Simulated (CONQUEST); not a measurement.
Converge calculation, with input and output: PbO

The run: converge calculation of PbO (P1, 4 atoms in the cell). Method and program: Kohn-Sham DFT of a periodic cell, LDA, PseudoDojo NC LDA, no spin polarisation (CONQUEST 1.3).

The structure derives from an entry of the Crystallography Open Database. It belongs to a series of runs on one base structure; here: k_mesh = [4, 4, 3].

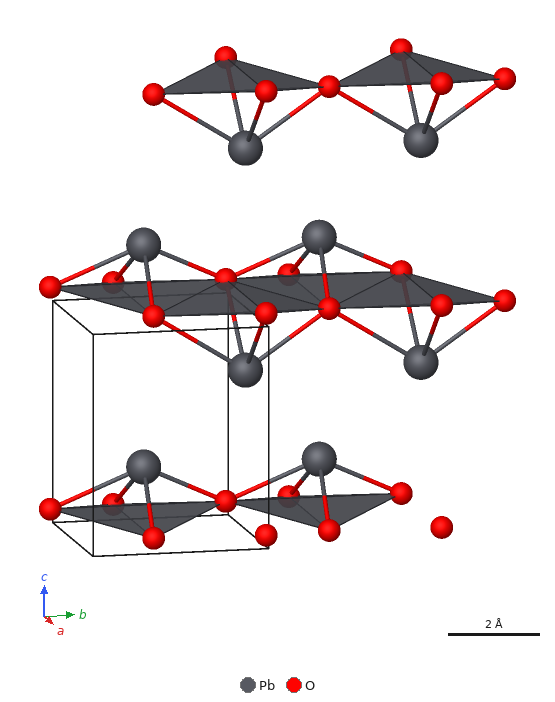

*The structure (polyhedral view of the cell of the calculation, repeated 1 × 2 × 2, seen slightly off an axis; polyhedra are completed across the faces of the cell).*

Summary

- outcome: converged
- space group (tolerance 0.01 Å): P1 (1)
- electrons treated: 40
- free energy: −4720.2565 eV
- Fermi energy of the self-consistent step: −5.175 eV
- gap on the k-point mesh: 0.69 eV
- pressure: −0.95 GPa
- largest force (length of the vector): 2.992 eV/Å
- hardware: 1 thread of AMD EPYC (Zen 5), 24 GiB of memory available, shared host
- wall time: 25 s
- peak memory: 0.84 GiB

Spin–orbit coupling is left out, which matters for Pb.

Input file
```
IO.Title PbO
IO.Coordinates coords.dat
IO.FractionalAtomicCoords T
IO.Iprint 2
IO.Iprint_init 1
General.NumberOfSpecies 2
General.PseudopotentialType hamann
AtomMove.TypeOfRun static
AtomMove.FullStress T
Grid.GridCutoff 150
DM.SolutionMethod diagon
Diag.MPMesh T
Diag.GammaCentred T
Diag.MPMeshX 4
Diag.MPMeshY 4
Diag.MPMeshZ 3
Diag.kT 0.00183747
minE.SCTolerance 1e-6
SC.MaxIters 100
IO.AtomChargeOutput T
%block ChemicalSpeciesLabel
1 207.200 Pb
2 16.000 O
%endblock
```

Launched with:
```bash
OMP_NUM_THREADS=1 Conquest
```

Log
```
Simulation cell dimensions:     7.5400 a0 x     7.5400 a0 x     9.4675 a0

      Atomic coordinates (a0)
         Atom         X         Y         Z  Species
            1    0.1149    3.8854    2.2200        1
            2    3.8039    7.4049    6.9032        1
            3    3.7361    3.4792    9.3581        2
            4    0.0644    7.4224    0.5892        2

         Monkhorst-Pack mesh:   4 x   4 x   3 gamma-centred
        This calculation includes non-local pseudopotentials,
         with a maximum core radius of      7.45175116

    Job title: PbO
    Job to be run: static calculation

    Ground state search:
      Support functions represented with PAO basis
      1:1 PAO to SF mapping
      Non-spin-polarised electrons
      Solving for the K matrix using diagonalisation
      Using Fermi-Dirac smearing

    Integration grid size:     48 x   48 x   60

    Integration grid spacing:  0.157 a0 x 0.157 a0 x 0.158 a0

    Number of species:  2
    --------------------------------------------------------
    |   #  mass (au)  Charge (e)  SF Rad (a0)  NSF  Label  |
    --------------------------------------------------------
    |   1    207.200      14.000        7.732   18  Pb     |
    |   2     16.000       6.000        5.049   13  O      |
    --------------------------------------------------------
          SCF tolerance:                 0.00000100
          SCF iterations:               100

    LibXC version:  6. 2. 2
    Using the LDA functional Slater exchange
    Using the LDA functional Perdew & Wang

           radial cut-off to be used is taken to be max PAO cut-off radius for this species:    7.451751

           greatest ang. mom. for making density from PAOs:  2

           radial cut-off to be used is taken to be max PAO cut-off radius for this species:    4.856058

           greatest ang. mom. for making density from PAOs:  2
    Minimum blocs/proc is     2160. Maximum blocs/proc is     2160
    set_atom_dens: In set_atomic_density, electrons :      40.000000000000
 matrix_size & matrix_size_padH =           62          62

    Screened ion int: energy:    -132.993339406853 Ha

    new_SC_potl: Starting.  Tolerance:  0.10000E-05

    PulayMixSC: Starting Pulay mixing, A_up =  0.500 A_dn =  0.500
    PulayMixSC: Spin non-polarised calculation.
          Harris-Foulkes Energy            :      -173.618124468037223 Ha
          (TS=0 as O(N) or entropic contribution is negligible)
          DFT Total Energy                 :      -173.099505101824462 Ha
          Total number of electrons        :        40.000000000000433
    PulayMixSC: Pulay iteration     1 residual:              0.73984E-02
          Harris-Foulkes Energy            :      -173.624770512969718 Ha
          GroundState Energy (E-(1/2)TS)   :      -173.624866020269593 Ha
          Free Energy (E-TS)               :      -173.624961527569468 Ha
          DFT Total Energy                 :      -172.750619834466249 Ha
          Total number of electrons        :        40.000014362276275
    PulayMixSC: Pulay iteration     2 residual:              0.10437E-01
          Harris-Foulkes Energy            :      -173.471015457134541 Ha
          GroundState Energy (E-(1/2)TS)   :      -173.471015526902562 Ha
          Free Energy (E-TS)               :      -173.471015596670583 Ha
          DFT Total Energy                 :      -173.459139147356098 Ha
          Total number of electrons        :        40.000020159242993
    PulayMixSC: Pulay iteration     3 residual:              0.10878E-02
          Harris-Foulkes Energy            :      -173.469930677006374 Ha
          GroundState Energy (E-(1/2)TS)   :      -173.469937915338164 Ha
          Free Energy (E-TS)               :      -173.469945153669954 Ha
          DFT Total Energy                 :      -173.452105002624791 Ha
          Total number of electrons        :        40.000028635257394
    PulayMixSC: Pulay iteration     4 residual:              0.15905E-02
          Harris-Foulkes Energy            :      -173.468121926921754 Ha
          GroundState Energy (E-(1/2)TS)   :      -173.468129122718580 Ha
          Free Energy (E-TS)               :      -173.468136318515377 Ha
          DFT Total Energy                 :      -173.458626556560375 Ha
          Total number of electrons        :        40.000033243758821
    PulayMixSC: Pulay iteration     5 residual:              0.10292E-02
          Harris-Foulkes Energy            :      -173.466256447431931 Ha
          GroundState Energy (E-(1/2)TS)   :      -173.466257734310432 Ha
          Free Energy (E-TS)               :      -173.466259021188932 Ha
          DFT Total Energy                 :      -173.466165544168575 Ha
          Total number of electrons        :        40.000034894946893
    PulayMixSC: Pulay iteration     6 residual:              0.78433E-04
          Harris-Foulkes Energy            :      -173.466226163164379 Ha
          GroundState Energy (E-(1/2)TS)   :      -173.466227161669991 Ha
          Free Energy (E-TS)               :      -173.466228160175604 Ha
          DFT Total Energy                 :      -173.466224037446693 Ha
          Total number of electrons        :        40.000033981268288
    PulayMixSC: Pulay iteration     7 residual:              0.19832E-04
          Harris-Foulkes Energy            :      -173.466225265274204 Ha
          GroundState Energy (E-(1/2)TS)   :      -173.466226295322457 Ha
          Free Energy (E-TS)               :      -173.466227325370738 Ha
          DFT Total Energy                 :      -173.466225067001375 Ha
          Total number of electrons        :        40.000034147918548
    PulayMixSC: Pulay iteration     8 residual:              0.52353E-05
          Harris-Foulkes Energy            :      -173.466225534729233 Ha
          GroundState Energy (E-(1/2)TS)   :      -173.466226555851193 Ha
          Free Energy (E-TS)               :      -173.466227576973154 Ha
          DFT Total Energy                 :      -173.466225531503028 Ha
          Total number of electrons        :        40.000033597627898
    PulayMixSC: Pulay iteration     9 residual:              0.80442E-06
    PulayMixSC: Reached SCF tolerance of  0.80442E-06 after      9 iterations
      | Number of electrons      =        40.000034
      |* band energy as 2Tr[K.H] =       -24.250233579974712 Ha
      |  screened ion-ion energy =      -132.993339406853096 Ha
      |  Ha correction           =        -0.499350631405243 Ha
      |  XC correction           =       -15.723283646012071 Ha
      | GS Energy as E-(1/2)TS   =      -173.466226555851193 Ha
      | Free Energy as E-TS      =      -173.466227576973154 Ha
      |* Harris-Foulkes energy   =      -173.466225534729233 Ha
      |* DFT total energy        =      -173.466225531503028 Ha
      |  estimated accuracy      =        -0.000000003226205 Ha

    force: Forces on atoms (Ha/a0)
    force:  Atom   X              Y              Z
    force:     1  -0.0043916058  -0.0363026239   0.0227071183
    force:     2  -0.0001073205  -0.0005215523   0.0385994225
    force:     3   0.0072247735   0.0121143537  -0.0085519664
    force:     4  -0.0029031008   0.0246543241  -0.0526254583

    force: Maximum force :        0.05262546(Ha/a0) on atom         4 in z direction
    force: Force Residual:        0.04183531 Ha/a0
    force: Total stress:          4.60591138    -0.00066237     0.57369682 GPa
                            -0.00066237    -6.61168721     3.03762293
                             0.57369682     3.03762293     4.85553690
    force: Average pressure:     -0.94992035 GPa

    force: Finished force
    get_E_and_F: Change in energy during last step of electronic optimisation: -0.26946E-06

    BIBLIOGRAPHY: Please consider citing the following references in the conquest.bib file

    CONQUEST:         Bowler2002pt, Miyazaki2004, Nakata2020
    Basis:            Bowler2019
    DM:               Bowler:2006xr
    Pseudopotentials: Hamann2013, Bowler2019
    XC references from LibXC:
      P. A. M. Dirac.,  Math. Proc. Cambridge Philos. Soc. 26, 376 (1930)
```

File coords.dat
```
    7.5400072373     0.0000000000     0.0000000000
    0.0000000000     7.5400072373     0.0000000000
    0.0000000000     0.0000000000     9.4675278844
4
  0.0152440000   0.5153020000   0.2344820000 1 T T T
  0.5045000000   0.9820830000   0.7291410000 1 T T T
  0.4955090000   0.4614320000   0.9884390000 2 T T T
  0.0085430000   0.9844060000   0.0622350000 2 T T T
```

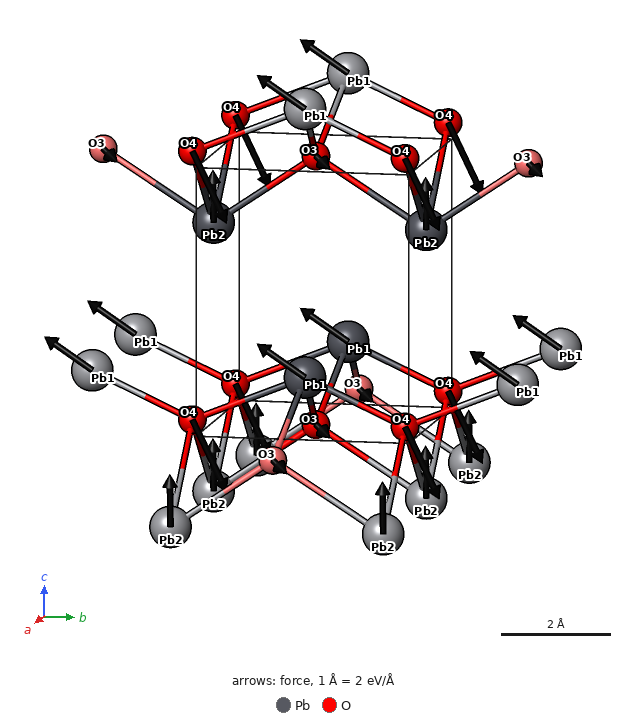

*Forces on the atoms as black arrows (ball-and-stick view of the cell of the calculation, seen slightly off an axis; neighbours outside the cell are drawn fainter; atoms are numbered from 1 in the order of the input).*

The largest act on O4 (2.99 eV/Å); Pb1 (2.21 eV/Å); Pb2 (1.99 eV/Å). The geometry is not a stationary point of this energy.

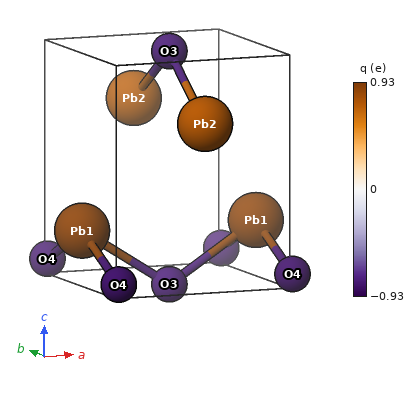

*Mulliken charges, as the colour of each atom (ball-and-stick view of the cell of the calculation, seen slightly off an axis; atoms are numbered from 1 in the order of the input).*

By element: Pb +0.75 to +0.89 and O −0.83 to −0.80 e.
